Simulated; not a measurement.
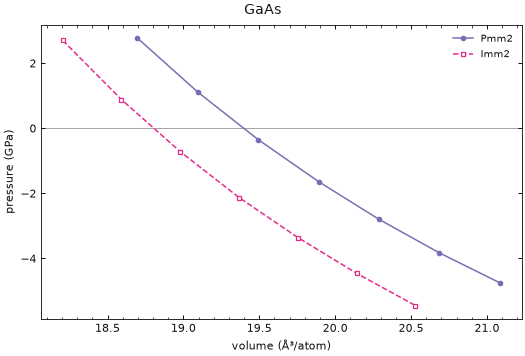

Plotted: pressure against volume, with one curve for each structure, for GaAs.

Method: plane-wave DFT, no spin polarisation; energies at scaled volumes of the given cell, shape and fractions fixed, counted from the fit's minimum, third-order Birch-Murnaghan fit. Level: HSE06.

occupations Fermi–Dirac; smearing width 0.05 eV; potentials built-in PAW; wave cutoff 420 eV; density cutoff 1680 eV.

Settings that differ: Pmm2: k mesh 6×4×6; Imm2: k mesh 6×6×6.

Q: Order the curves by fitted equilibrium volume, smallest first.

A: Imm2 18.802, Pmm2 19.397 Å³/atom.

Q: Order the curves by fitted bulk modulus, smallest first.

A: Pmm2 68.8, Imm2 77.1 GPa.

Q: For Pmm2: how does the pressure vary with volume?

A: It falls from 2.77 GPa at volume 18.70 Å³/atom to −4.75 GPa at 21.08 Å³/atom, and changes sign near 19.40 Å³/atom.

Q: For Imm2: what does the pressure do across the range?

A: It falls from 2.70 GPa at volume 18.20 Å³/atom to −5.45 GPa at 20.53 Å³/atom, and changes sign near 18.81 Å³/atom.

Note: the atomic fractions, and in a volume scan the shape, are frozen while scaling, which makes layered, chain and framework solids too stiff.

Time and hardware: of two timed runs behind this (HSE06 equation of state; inputs of 2 atoms), the shorter needed 3.2 min of wall time and the longer 3.5 min, on 2 threads of AMD EPYC 7R13 (Zen 3). The hosts were shared, so the times are rough. The program was a development build.
